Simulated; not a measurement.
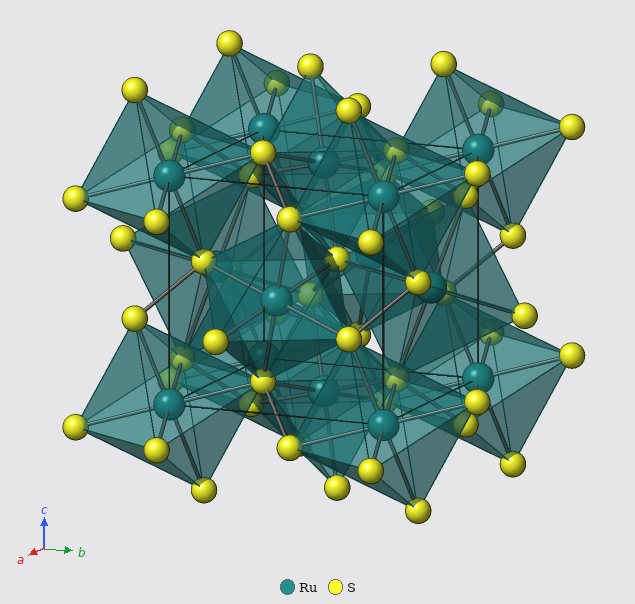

Structure drawing (polyhedral), viewed slightly off an axis. Atoms at the boundary of the conventional unit cell (the box) are drawn once for each face, edge or corner they touch. Some atoms of the next cells are drawn as well.

RuS$_{2}$, pyrite, space group Pa-3 (No. 205), a = 5.632 Å, b = 5.632 Å, c = 5.632 Å, α = 90.00°, β = 90.00°, γ = 90.00°. The initial geometry was a structure listed in the Materials Project. Earlier steps of the study may have refined or changed the cell and positions. It was the input of a calculation with the program.

This one geometry was computed with an electronic-structure code (DFT, plane waves, PAW) at five levels of theory: HSE06, PBE, PBE with spin-orbit coupling, r2SCAN and PBE0. It was relaxed beforehand with r2SCAN.

> Which level gives the highest pressure at this volume, and what does that say about its equilibrium volume?

Highest: PBE (1.6 GPa) and PBE with spin-orbit coupling (1.7 GPa), which points to the largest equilibrium volume. Lowest, with the smallest volume: HSE06 (-3.5 GPa) and PBE0 (-3.3 GPa). Levels within 0.5 GPa of each other can't be told apart.

> How does the band gap change with the level of theory?

PBE with spin-orbit coupling: a gap of 0.68 eV, indirect; PBE: a gap of 0.69 eV, indirect; r2SCAN: a gap of 0.88 eV, indirect; HSE06: a gap of 1.74 eV, indirect; PBE0: a gap of 2.44 eV, indirect.

> Collect the results in a table.

| level | cutoff (eV) | k-mesh of the run's cell | gap (eV) | pressure (GPa) |
| --- | --- | --- | --- | --- |
| HSE06 | 420 | 4×4×4 | 1.74 | -3.5 |
| PBE | 420 | 4×4×4 | 0.69 | 1.6 |
| PBE with spin-orbit coupling | 420 | 4×4×4 | 0.68 | 1.7 |
| r2SCAN | 500 | 4×4×4 | 0.88 | 0.0 |
| PBE0 | 420 | 4×4×4 | 2.44 | -3.3 |

Gaps are taken on the k-mesh, the band path or extra points of each run.

Cost: 5 timed runs behind this (inputs of 12 atoms) took 12 s to 2 min of wall time each (median 18 s), on one NVIDIA H100 GPU, with 2 threads of AMD EPYC 7R13 (Zen 3). Among them: r2SCAN single point, 13 s; PBE band structure, 18 s; PBE0 single point, 1.8 min; HSE06 single point, 2 min. The times give a sense of scale, and aren't a controlled comparison. The hosts were shared with other jobs. The program was a development build.
